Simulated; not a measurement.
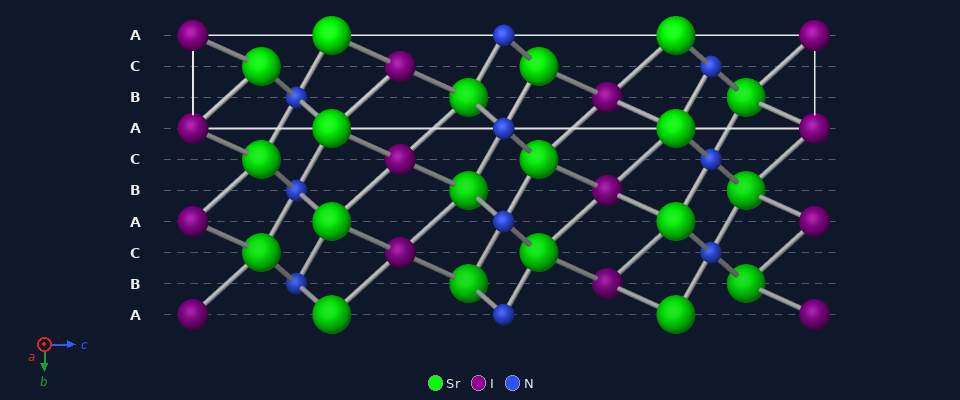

Projection along an edge of the hexagonal mesh, stacking direction c to the right. The dashed lines mark the three columns A (0, 0), B (1/3, 2/3) and C (2/3, 1/3). The sequence starts with the first layer at or above the cell's origin.

The compound is Sr2IN, taken as the geometry relaxed with DFT r2SCAN, scalar-relativistic, plane waves, PAW.

**List the layers of one repeat.**

I(A) – Sr(C) – N(B) – Sr(A) – I(C) – Sr(B) – N(A) – Sr(C) – I(B) – Sr(A) – N(C) – Sr(B) (twelve layers in 23.24 Å).

Time and hardware: a run of the r2SCAN cell relaxation behind this took 2.4 min of wall time on one thread of Intel Xeon Platinum 8259CL (Skylake/Cascade Lake). Shared host; development build.
